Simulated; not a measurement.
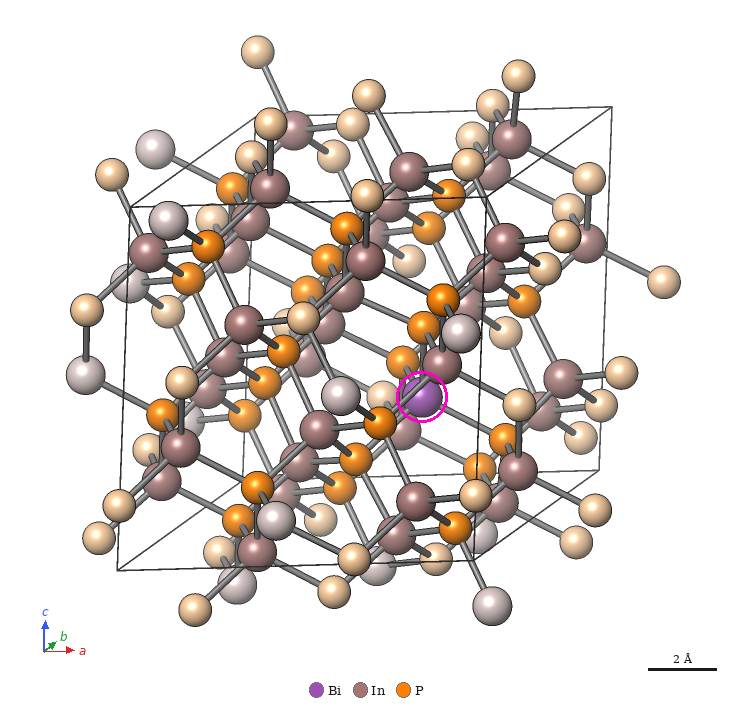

Drawn in the ball-and-stick manner and seen slightly off an axis. The outline marks the simulation cell. Bonded atoms from the next cells complete the picture, in fainter colours.

The composition is In23BiP24.

Q: What are the neighbours of In?

A: Four P in a tetrahedral arrangement at about 2.6 Å.

Q: What element is marked by the ring, and how is it coordinated?

A: It is the only bismuth atom in the cell, bonded to four P in a tetrahedral arrangement at about 2.8 Å.

Q: In how many dimensions do the bonds extend?

A: The bonds build a three-dimensional framework.

Q: Coordination numbers?

A: Numbers of bonded neighbours, as drawn: P 4.

Its origin is a structure listed in the Materials Project, repeated into a supercell with a point defect put in. The atoms were relaxed in a fixed cell with DFT PBE, scalar-relativistic, plane waves, PAW.

Timing: the PBE relaxation behind this (48 atoms in its input) took 3.2 min of wall time on 4 threads of Arm Neoverse V2, with a peak memory of 6.2 GiB. The host was shared with other jobs. The program was a development build.
